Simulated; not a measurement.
Zr$_{16}$O$_{33}$: molecular dynamics (part 2 of 2)

Zr$_{16}$O$_{33}$ (defect cell, 49 atoms in the cell); DFT PBEsol, scalar-relativistic, plane waves, PAW, PAW set soft_1, spin-polarised; cutoff 420 eV, 1×1×1 k-mesh, Fermi–Dirac smearing of 0.05 eV, collinear spins. The structure derives from an entry of the Crystallography Open Database. It belongs to a series of runs on one base structure; here: dynamics from the last frame of the run before.

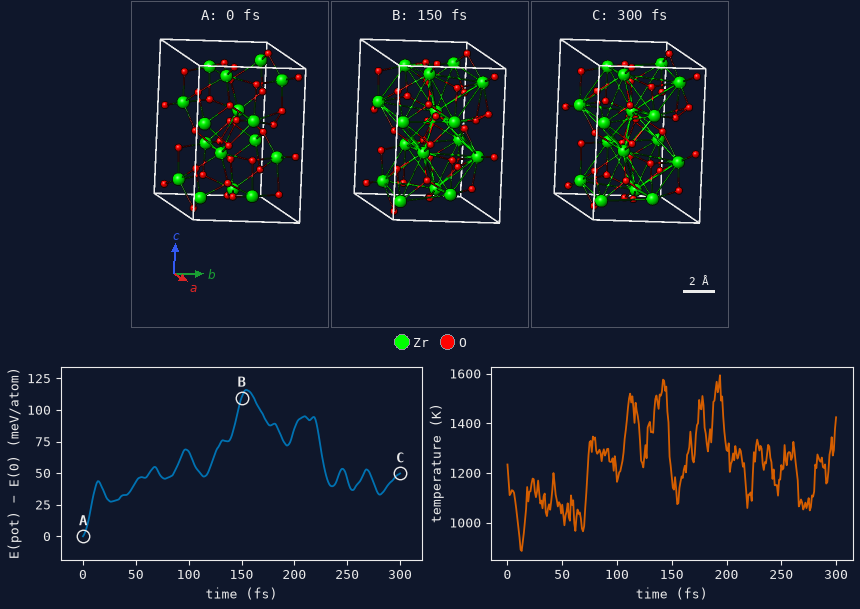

**Figure 1.** Frames of the molecular dynamics (ball-and-stick, simulation cell, seen slightly off an axis) above the curves, on which the letters mark them. The trajectory kept here has 301 frames over 300 fs. The temperature starts at 1234 K, ranges from 886 to 1593 K and averages 1257 K over the second half. The potential energy ends 49.7 meV/atom above its first value. With the common drift removed, the root-mean-square displacement is 0.28 Å, and O19 has moved furthest (0.56 Å).

```
[...]
  E_aug_tail   = 0.025115  (compensation charges beyond the density's cutoff)
  E_ewald      = -28582.026443
  E_core_change = 3.816037  (= ΣΔE_core)
  E_smearing   = -0.000000  (= −TS)
  E_closure    = 0.000000  (closes the sum)
  Σ components = -84642.984979   (vs F -84642.984979, Δ=0.00e0)
--- Forces (eV/Å), atoms counted from 1 ---
  atom   1  Zr    -0.49516582     1.91622615     0.84565915
  atom   2  Zr     0.41145160     2.69624113     3.77654746
  atom   3  Zr    -0.62240522    -0.39194662    -0.75408941
  atom   4  Zr    -1.54979545     1.17100876    -1.84359756
  atom   5  O     -2.51234480    -0.68372437    -1.18421016
  atom   6  O      3.02944372     0.01166289     0.24786577
  atom   7  O     -0.78194269    -0.53346757     0.11996255
  atom   8  O      0.52016652     0.94475050     0.97656119
  atom   9  O      0.28602285    -1.68262517    -0.21588193
  atom  10  O      0.07761578    -2.45906869    -0.40122766
  atom  11  O      1.45337059    -0.30314167    -0.86589859
  atom  12  O      0.89719383     2.65580873     1.32654215
  atom  13  Zr     0.27554674    -3.60621074     0.57727947
  atom  14  Zr    -1.39820652     0.04794183    -3.63807897
  atom  15  Zr    -1.68826198    -1.04164230     0.50326879
  atom  16  Zr     0.70879394     1.19520167    -0.66236123
  atom  17  O     -0.77390471     0.35403734     0.71079258
  atom  18  O      0.61798619     1.17738556    -1.26537887
  atom  19  O     -0.60104195    -1.30097495     2.01480276
  atom  20  O     -0.28965481     0.12563153     0.01144871
  atom  21  O      0.73497454     0.58088628     0.88744017
  atom  22  O     -0.21929206    -1.73076854    -0.25428055
  atom  23  O     -0.94698639    -1.00056684     1.62660319
  atom  24  O     -1.43526842    -1.56252704    -0.29504938
  atom  25  Zr     0.76638312     0.83203227     0.69927217
  atom  26  Zr     0.05172480    -1.16199174     1.32796546
  atom  27  Zr     1.32175739     0.50875816     0.37766070
  atom  28  Zr    -0.39219760     0.85275886     4.31849952
  atom  29  O     -1.15536398    -0.78230122    -2.83389602
  atom  30  O      0.01410315     1.87796143    -0.15961876
  atom  31  O     -0.63998176    -0.13060362    -2.32367445
  atom  32  O      0.26648507     0.90236698    -1.18482413
  atom  33  O      1.10954615    -1.33149912     0.39147246
  atom  34  O     -0.31790054    -0.22638835    -1.40629265
  atom  35  O      1.07721807    -0.68699053     0.21801347
  atom  36  O      1.32051185     0.45128702     0.19696593
  atom  37  Zr    -0.88798278    -0.01694320    -2.47372949
  atom  38  Zr    -0.23940254     0.33476045    -1.29997439
  atom  39  Zr    -0.17507220     1.62778373     0.60719027
  atom  40  Zr     1.31248252     0.07020982     1.47064513
  atom  41  O     -0.50417569     0.18949469    -1.23536249
  atom  42  O     -0.32942405    -0.57390881     1.04390932
  atom  43  O     -0.29932890    -0.47557800    -0.35939259
  atom  44  O     -0.66818001     0.68601045    -0.35287717
  atom  45  O      2.67273875     1.29190569    -0.24952314
  atom  46  O      0.15063266    -0.48489604     1.21101383
  atom  47  O     -0.76315038    -0.60472104    -0.51755331
  atom  48  O     -0.09311947     1.36744749    -0.03473668
  atom  49  O      0.70341821    -1.09704869     0.32399669
  max |Σ_I F_I| component: 1.31e-4 eV/Å
--- MD trajectory: 300 steps, t = 0.0 → 300.0 fs ---
  final state: T = 1424.5 K   F+E_penalty+E_count = -84642.98497919 eV   E_kin = 9.022490 eV
```

## Trajectory as extended XYZ (Å, eV, eV/Å), 4 of the 301 frames kept, from step=0 to step=300
```
49
Lattice="-5.1477 -5.2096 0.0000 5.1477 -5.2096 0.0000 -1.7027 0.0000 10.4956" Properties=species:S:1:pos:R:3:forces:R:3 step=0 time_fs=0.0 energy=-84645.42065 temperature=1234.3
Zr    1.1026   -5.0098    1.0679    0.9916   1.7782   0.3059
Zr   -1.6675   -7.6358    1.5036   -0.1859   0.0687  -0.0223
Zr   -2.0330   -5.2711    3.9862    0.3826  -3.1081   3.4975
Zr    0.8363   -2.8480    3.7563   -0.0634   1.8721  -1.5976
O     0.1747   -3.1919    1.8038   -0.0125  -2.0320  -0.6840
O    -0.6708   -5.8341    0.9843   -0.1192  -0.9464   0.3531
O    -1.0043   -7.0767    3.6708    0.8707   0.3973  -1.1705
O    -0.2931   -4.3238    4.3322   -1.6892  -1.7705   0.0388
O    -3.2776   -6.5334    2.4052    1.3253   0.7210   0.4237
O     2.9305   -3.8635    0.1508   -1.0576  -0.8658  -0.6222
O     2.5274   -3.9686    2.6604   -1.1548   0.6575   0.6325
O    -3.6382   -6.4647    4.9350    0.1030  -0.4750   1.0377
Zr    0.3671   -5.0991    6.4301   -0.7957   1.2638  -0.8626
Zr   -2.5744   -7.5528    6.6179   -0.0763  -0.7632   0.7346
Zr   -3.0095   -5.4766    9.2930    0.8825   0.0834   1.1413
Zr    0.0517   -2.8696    8.9653   -1.2480   0.0568   0.9817
O    -0.8966   -3.5602    7.0559    2.1513  -0.4249  -0.3639
O    -1.5780   -5.9054    6.2156    0.9393   1.5238  -0.1201
O    -1.8246   -7.1426    8.8647   -0.7012   1.9545   0.2398
O    -1.1864   -4.4288    9.6856    0.0819  -0.4503  -0.5789
O    -4.1449   -6.4599    7.6783    0.6595  -0.1144   0.1387
O     1.8032   -3.9602    5.2769    1.3550   1.4537   1.3248
O     1.5481   -3.7795    8.0495    0.1142  -1.3653  -1.1594
O    -4.4923   -6.6266   10.3062    0.7579   0.7436   0.1566
Zr   -3.8039   -4.9455    1.2180   -0.7744  -2.0478  -2.4651
Zr   -1.7259   -2.3705    1.6443    2.3538   0.8239  -2.0553
Zr    3.0540   -5.3323    4.0884    1.9784  -0.5993   1.4450
Zr    0.9098   -7.9234    3.7541   -1.9015  -0.7724   1.3287
O     0.1258   -8.7067    1.5396   -0.4864   2.3287   1.7309
O    -0.4657   -0.8348    0.8570   -0.2284  -0.0067   0.3579
O    -1.0466   -1.8149    3.5347    0.5546  -0.0422   0.5189
O    -0.1215   -9.6904    4.2726   -0.3719   0.1930  -1.1446
O     1.9412   -6.3798    2.5042   -0.9918  -0.7552   0.0542
O    -2.3032   -3.8835    0.0932    0.4078  -0.0478   1.0339
O    -2.6755   -3.9048    2.7904   -1.1900   1.2463  -1.6793
O     1.5553   -6.4794    5.0799   -0.4677  -0.1611   0.4029
Zr   -4.5901   -5.0296    6.2656   -1.8706   1.1263  -1.2648
Zr   -2.4482   -2.4069    6.8814   -0.0414   1.7976  -1.6066
Zr    2.2154   -5.4707    9.5441    1.5046   0.5831  -0.6366
Zr   -0.0499   -8.1140    9.0713    0.1419   0.5658   0.3381
O    -1.1158   -8.8283    7.3090    1.3692  -1.4730   0.3871
O    -1.2746   -0.6299    6.1732   -0.5014  -1.3313  -0.5747
O    -1.7705   -1.9585    8.7242   -0.3613   1.4644   1.3054
O    -1.0043   -9.6788    9.6864   -1.6905  -1.0878  -0.5045
O     1.2570   -6.2517    7.7558   -0.6567  -1.4562   0.8386
O    -3.0833   -3.7455    5.3395   -0.1111  -0.5969  -0.6442
O    -3.6160   -3.8869    7.9965   -0.7925  -0.2772  -0.5928
O     0.6610   -6.6194   10.4517   -0.3106   0.6401  -0.3319
O    -0.5755   -8.1077    6.1769    0.9269  -0.3725  -0.0666
49
Lattice="-5.1477 -5.2096 0.0000 5.1477 -5.2096 0.0000 -1.7027 0.0000 10.4956" Properties=species:S:1:pos:R:3:forces:R:3 step=100 time_fs=100.0 energy=-84642.12619 temperature=1164.5
Zr    1.2330   -5.0596    1.1870    0.1531   2.2632  -1.4842
Zr   -1.6568   -7.6352    1.6694    0.1448   0.1920  -0.3766
Zr   -2.2115   -5.4420    4.2029    1.9658  -0.8878  -3.0859
Zr    0.6342   -2.8185    3.6244    1.3466  -0.8398   1.9685
O     0.1744   -3.3367    1.8129   -0.6192  -0.9977  -2.2556
O    -0.2991   -6.1626    1.0190   -2.2205   0.5768  -0.4287
O    -1.0044   -7.2695    3.7125   -0.6114   1.2029  -1.1830
O    -0.3398   -4.4773    4.4674    0.5554   1.0814  -1.4891
O    -3.2335   -6.4856    2.4792    0.0534  -0.7161   0.0652
O     2.9395   -3.8123    0.1319   -1.6621   0.3157   0.5377
O     2.4870   -4.0746    2.7773   -1.2371   1.9441  -0.7005
O    -3.6759   -6.6408    5.1845   -0.6662  -0.1951  -0.5251
Zr    0.2093   -4.9961    6.5037    3.4139  -2.9216  -3.1347
Zr   -2.6287   -7.5990    6.8171    2.2513  -1.1772  -1.1071
Zr   -2.8560   -5.3843    9.2619   -0.3320  -0.0322   1.8263
Zr   -0.0494   -2.6884    9.0163   -0.9511   0.5838   0.2604
O    -0.8259   -3.5071    6.7571   -1.5044   2.8275   1.7620
O    -1.5152   -5.9990    5.9219    0.5367  -0.4482   4.3017
O    -1.6781   -6.8665    8.8645   -0.4801  -1.2474  -1.8665
O    -1.0820   -4.4221    9.4487   -0.1772   0.7134   0.8081
O    -3.9662   -6.4125    7.7773   -0.7330   0.7562  -0.4028
O     2.1538   -3.9695    5.7127   -1.4849  -0.8422  -1.8422
O     1.2939   -3.8151    8.0177    0.8224  -0.2725   0.5038
O    -4.5973   -6.3425   10.2078    1.1513  -0.4368   1.2205
Zr   -4.0430   -5.0343    1.0145    0.6057   0.9330   0.8503
Zr   -1.8290   -2.2734    1.4546    1.6341  -1.3369   0.6468
Zr    3.1254   -5.3115    4.1768    0.1013  -1.2003   2.0228
Zr    0.8891   -7.9950    3.6811   -1.0266  -0.2216   1.3392
O     0.0910   -8.5564    1.7985    0.9440  -1.1592  -0.4236
O    -0.7585   -0.8422    0.5885    1.6951  -0.0467   2.2442
O    -0.8446   -1.6494    3.3000   -1.6586   0.2785   0.2711
O    -0.1293   -9.7407    4.2226    0.1221  -0.1897   0.1674
O     1.9122   -6.4203    2.5045    0.3463  -1.2259   0.3352
O    -2.3438   -3.7203    0.2350   -0.2889  -1.8103  -1.4187
O    -2.7029   -4.0743    2.7781   -0.5984   2.0566  -0.8341
O     1.3910   -6.5311    5.1427    1.4691  -0.1762  -0.5314
Zr   -4.4576   -4.9761    6.1955   -5.1484  -0.9987   1.5480
Zr   -2.4067   -2.3419    6.7079   -1.0453   2.9906  -0.6262
Zr    1.9262   -5.3402    9.3684    2.4993   0.0944  -1.5015
Zr    0.0984   -8.0722    8.9638   -3.9034   0.3275   1.4057
O    -0.8191   -9.3170    7.5260   -1.9583   0.4489  -0.9946
O    -1.2140   -0.8615    5.9843    0.0281  -0.6144  -0.0284
O    -1.7420   -1.6903    8.5899    0.1076  -0.1919   0.5395
O    -1.2311   -9.5339    9.7922   -0.5457   0.1320  -0.7808
O     1.1669   -6.4414    7.7118   -0.8613   0.4556   0.6519
O    -3.1595   -3.8205    5.3249    1.2494   0.5185  -0.3154
O    -3.7167   -3.7858    8.0473    4.7521  -2.6485  -1.9562
O     0.4475   -6.5785   10.2017    1.0137   2.4393   2.8236
O    -0.6215   -8.3332    6.4089    0.7515  -0.2971   1.1931
49
Lattice="-5.1477 -5.2096 0.0000 5.1477 -5.2096 0.0000 -1.7027 0.0000 10.4956" Properties=species:S:1:pos:R:3:forces:R:3 step=200 time_fs=200.0 energy=-84641.24338 temperature=1293.1
Zr    1.2948   -5.1696    1.0073   -2.8432   0.6265   2.9630
Zr   -1.8976   -7.7047    1.6588    3.1990   2.3196   0.0403
Zr   -2.2017   -5.1959    4.1195    1.0922  -2.0562   0.0325
Zr    0.9753   -2.8749    3.8508   -2.4886   0.2112  -2.6932
O     0.0599   -3.7374    1.9478    1.6230   0.6153  -1.2593
O    -0.5502   -6.1143    1.2087   -1.0856  -0.5296  -1.7936
O    -1.3081   -7.1607    3.6851    1.4595   0.8514   0.4608
O    -0.3860   -4.3482    4.2194   -0.8145  -1.3728   2.1528
O    -3.4193   -6.4795    2.4935    0.8147   0.6476  -0.5634
O     2.7449   -3.8699    0.0870   -0.0447   0.8596   1.5645
O     2.5554   -3.9957    2.8862   -1.8129   0.5087  -1.3825
O    -3.7263   -6.5352    5.1092    0.4880   1.2302   0.5845
Zr    0.1555   -4.8482    6.3677    0.6173   0.7512   1.1323
Zr   -2.5787   -7.4485    6.6771    1.8724  -4.1322  -0.4634
Zr   -2.9885   -5.6269    9.2861    0.8897   0.5944   2.5742
Zr   -0.2547   -2.7302    9.1081   -0.8013  -1.4038  -2.2823
O    -1.0706   -3.2982    7.0313    2.5984  -2.1667   0.1268
O    -1.6323   -5.7558    6.1529    0.1307  -0.1676   0.2683
O    -1.8437   -7.2765    8.7139   -1.3712   2.2573   0.3179
O    -1.2844   -4.3667    9.5721   -1.1321  -1.6297   0.7914
O    -4.1164   -6.7339    7.6817   -0.7300   1.5639   0.8330
O     1.6864   -3.7865    5.4753    0.5017   0.2987   0.4225
O     1.0855   -3.9807    8.0547    1.0359  -0.7294   0.5887
O    -4.7338   -6.4318   10.2673    1.7921  -0.0279   0.6009
Zr   -3.9873   -4.9082    1.1162   -0.8535  -0.5722   0.2509
Zr   -1.4845   -2.6813    1.4762   -0.2147   2.2645   1.1312
Zr    3.2035   -5.5271    3.9818    2.4436  -2.0772   0.4762
Zr    0.8161   -7.8549    3.8800   -2.2782  -1.3083  -1.7162
O     0.0764   -8.6331    1.8253   -0.8278   0.2275  -0.6877
O    -0.5319   -1.0242    0.8419    0.5659   2.0485  -0.5498
O    -0.8458   -1.9696    3.3853   -0.3001   1.2006   0.9206
O    -0.2048   -9.7573    4.1000    0.8235   0.9569   1.7910
O     2.0851   -6.5662    2.2615   -0.3383   0.4306   2.3887
O    -2.3455   -3.8284    0.0014   -0.3227  -1.0452   1.3928
O    -2.8172   -3.7020    2.9706    0.2459  -1.3321  -2.2306
O     1.6409   -6.3407    5.0574   -2.0137  -0.8947  -0.2250
Zr   -4.5875   -5.1727    6.3728   -3.6413   1.6947  -1.8240
Zr   -2.6068   -2.2026    6.7545    0.5789  -0.1813  -0.5346
Zr    2.0783   -5.2553    9.4730    0.7499  -1.8044  -2.2872
Zr   -0.0403   -8.0530    8.9867    1.9164   1.0806  -0.9852
O    -1.5763   -9.3315    6.9788    2.3914   1.4264  -0.3188
O    -1.2262   -1.0423    5.9509    1.0978   0.9122  -0.1012
O    -2.0076   -1.7939    8.8136   -0.1713   0.9442   0.2895
O    -1.1456   -9.5020    9.5848   -2.3481  -2.4789   1.6241
O     1.0391   -6.5160    7.7316   -1.5059   1.4644   0.0722
O    -3.2163   -3.7308    5.4165   -1.0451  -0.5114  -0.1036
O    -3.6233   -4.2868    8.0279   -1.3219   1.6660  -0.8126
O     0.4008   -6.4646   10.3590    1.8295  -1.8304  -3.5559
O    -0.5010   -8.2045    6.7112   -0.4506  -1.4009   0.5784
49
Lattice="-5.1477 -5.2096 0.0000 5.1477 -5.2096 0.0000 -1.7027 0.0000 10.4956" Properties=species:S:1:pos:R:3:forces:R:3 step=300 time_fs=300.0 energy=-84642.98498 temperature=1424.5
Zr    1.0913   -5.1348    0.9815   -0.4952   1.9162   0.8457
Zr   -1.8338   -7.6913    1.2917    0.4115   2.6962   3.7765
Zr   -2.0969   -5.3982    4.0846   -0.6224  -0.3919  -0.7541
Zr    0.9434   -2.8760    3.7639   -1.5498   1.1710  -1.8436
O     0.4930   -3.2594    1.6862   -2.5123  -0.6837  -1.1842
O    -0.8115   -5.8861    0.7834    3.0294   0.0117   0.2479
O    -0.8937   -6.8591    3.3465   -0.7819  -0.5335   0.1200
O    -0.3201   -4.4665    4.1758    0.5202   0.9448   0.9766
O    -3.2268   -6.2962    2.4459    0.2860  -1.6826  -0.2159
O     2.7301   -3.6928   -0.0642    0.0776  -2.4591  -0.4012
O     2.4143   -3.9310    2.8126    1.4534  -0.3031  -0.8659
O    -3.7091   -6.6470    5.0358    0.8972   2.6558   1.3265
Zr    0.2859   -4.6524    6.2266    0.2755  -3.6062   0.5773
Zr   -2.5220   -7.4758    6.8744   -1.3982   0.0479  -3.6381
Zr   -2.8952   -5.1822    9.2346   -1.6883  -1.0416   0.5033
Zr   -0.0768   -2.7385    8.8838    0.7088   1.1952  -0.6624
O    -0.7810   -3.1568    6.7751   -0.7739   0.3540   0.7108
O    -1.5920   -5.7930    6.1951    0.6180   1.1774  -1.2654
O    -1.6542   -6.6606    8.5126   -0.6010  -1.3010   2.0148
O    -1.1068   -4.3770    9.4948   -0.2897   0.1256   0.0114
O    -4.1861   -6.4166    7.6229    0.7350   0.5809   0.8874
O     1.9729   -3.7112    5.3904   -0.2193  -1.7308  -0.2543
O     1.4971   -3.7670    7.8527   -0.9470  -1.0006   1.6266
O    -4.4335   -6.3567   10.1594   -1.4353  -1.5625  -0.2950
Zr   -3.8880   -5.0243    0.9614    0.7664   0.8320   0.6993
Zr   -1.6033   -2.3870    1.4558    0.0517  -1.1620   1.3280
Zr    2.9357   -5.5160    4.1106    1.3218   0.5088   0.3777
Zr    0.7262   -8.0772    3.4254   -0.3922   0.8528   4.3185
O    -0.0390   -8.6800    1.7601   -1.1554  -0.7823  -2.8339
O    -0.4218   -1.0506    0.6990    0.0141   1.8780  -0.1596
O    -0.9682   -1.8747    3.7389   -0.6400  -0.1306  -2.3237
O    -0.3801   -9.7242    4.4275    0.2665   0.9024  -1.1848
O     1.8152   -6.3847    2.3674    1.1095  -1.3315   0.3915
O    -2.2522   -3.8112    0.1503   -0.3179  -0.2264  -1.4063
O    -2.8722   -3.8500    2.5675    1.0772  -0.6870   0.2180
O     1.2666   -6.4966    5.0691    1.3205   0.4513   0.1970
Zr   -4.6871   -4.9707    6.2511   -0.8880  -0.0169  -2.4737
Zr   -2.6727   -2.2258    6.6231   -0.2394   0.3348  -1.3000
Zr    2.1295   -5.5248    9.2709   -0.1751   1.6278   0.6072
Zr   -0.1178   -7.9364    8.8160    1.3125   0.0702   1.4706
O    -1.0375   -9.1905    7.5244   -0.5042   0.1895  -1.2354
O    -1.4737   -0.7163    6.0354   -0.3294  -0.5739   1.0439
O    -1.8143   -1.6806    8.6251   -0.2993  -0.4756  -0.3594
O    -1.2484   -9.6009    9.6891   -0.6682   0.6860  -0.3529
O     0.7757   -6.3524    7.7469    2.6727   1.2919  -0.2495
O    -3.2480   -3.7483    5.1452    0.1506  -0.4849   1.2110
O    -3.5456   -3.6990    7.9683   -0.7632  -0.6047  -0.5176
O     0.6408   -6.6386   10.3607   -0.0931   1.3674  -0.0347
O    -0.5525   -8.1103    6.5643    0.7034  -1.0970   0.3240
```

## Key numbers

| quantity | value |
| --- | --- |
| outcome | finished |
| mean temperature over the second half | 1257 K |
| trajectory | 300 steps, 300 fs |
| ensemble | nvt_langevin |
| temperature in the input | 1260.0 K |
| time step | 1 fs |
| electrons treated | 390 |
| potential energy (free energy of the electrons) (last step) | −84642.9850 eV |
| Fermi energy (last step) | 12.348 eV |
| net moment of the cell (last step) | 0.00 μB |
| integrated absolute moment (last step) | 0.00 μB |
| largest force (length of the vector) (last step) | 4.658 eV/Å |
| wall time | 25 min (CPU time 1.7 h) |
| peak memory | 1 GiB |

## Remarks

The program warns: the PAW datasets were made with another functional; starting moments were lost or changed. The input asks for low accuracy. The k-point mesh may be coarse for a cell of this size, so the results may not be converged. So short a trajectory is not equilibrated. The logged temperature at the start can lie below the typed one, since it is counted over all degrees of freedom.
